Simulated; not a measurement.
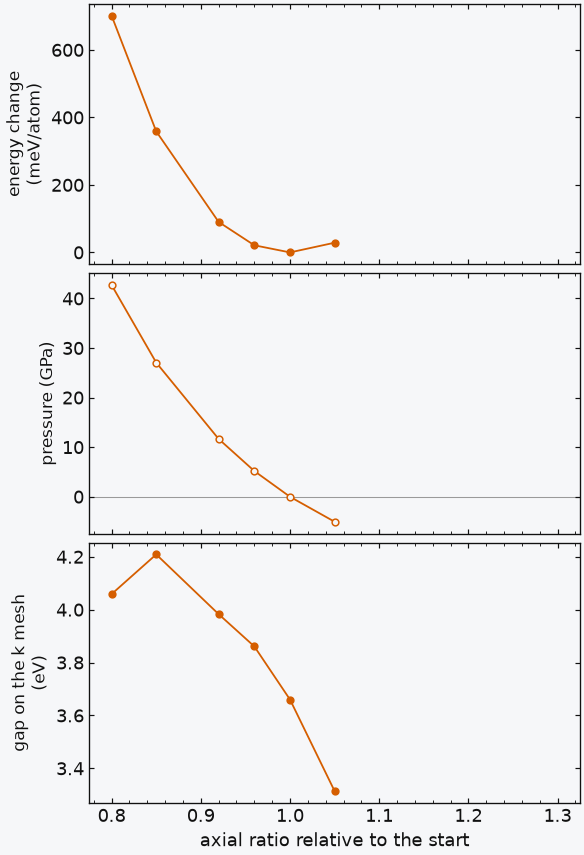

The picture above shows the energy change, pressure and gap on the k mesh against relative axial ratio for BN, space group Fmm2 (No. 42).

The given structure:
```xyz
2
Lattice="0.0000 3.3395 2.1688 1.2538 0.0000 2.1688 1.2538 3.3395 0.0000" Properties=species:S:1:pos:R:3 pbc="T T T"
B     1.2538    3.3395    0.0005
N     1.2538    3.3395    2.8915
```

Computed with an electronic-structure code: deformation of a crystal at fixed volume, lengths along the axis scaled against those across it, fractional coordinates fixed, by plane-wave density functional theory with PAW datasets, free energies less that of the undisturbed cell, pressure positive in compression; scalar-relativistic. Level: PBE with D3(BJ), no spin polarisation.

wave cutoff 420 eV; k mesh 12×12×12; occupations Gaussian; smearing width 0.05 eV; k shift (0, 0, 0) (mesh steps); start relaxed; path axial; axis direction (0, 0, 1) (Cartesian unit vector).

The points at relative axial ratio 1.10, 1.20 and 1.30 are left out of the plot. What values does the calculation give there?

```csv
axial ratio relative to the start,energy change (meV/atom),pressure (GPa),gap on the k mesh (eV)
1.10,107,-8.8,2.985
1.20,377,-13.4,2.357
1.30,754,-15.3,1.750
```

Caveats: the atomic fractions, and in a volume scan the shape, are frozen while scaling, which makes layered, chain and framework solids too stiff.

Time and hardware: 9 of the runs behind this (PBE+D3(BJ) single point; inputs of 2 atoms) took 4.2 to 7.5 s of wall time each (median 5.2 s), on one thread of Intel Xeon Platinum 8259CL (Skylake/Cascade Lake). Launch command: `dft run input.yaml --threads 1 --pin off --max-ram 2560MiB --backend cpu --events-out ev --progress --plain --runs-dir out`. The hosts were shared, and the program was a development build.
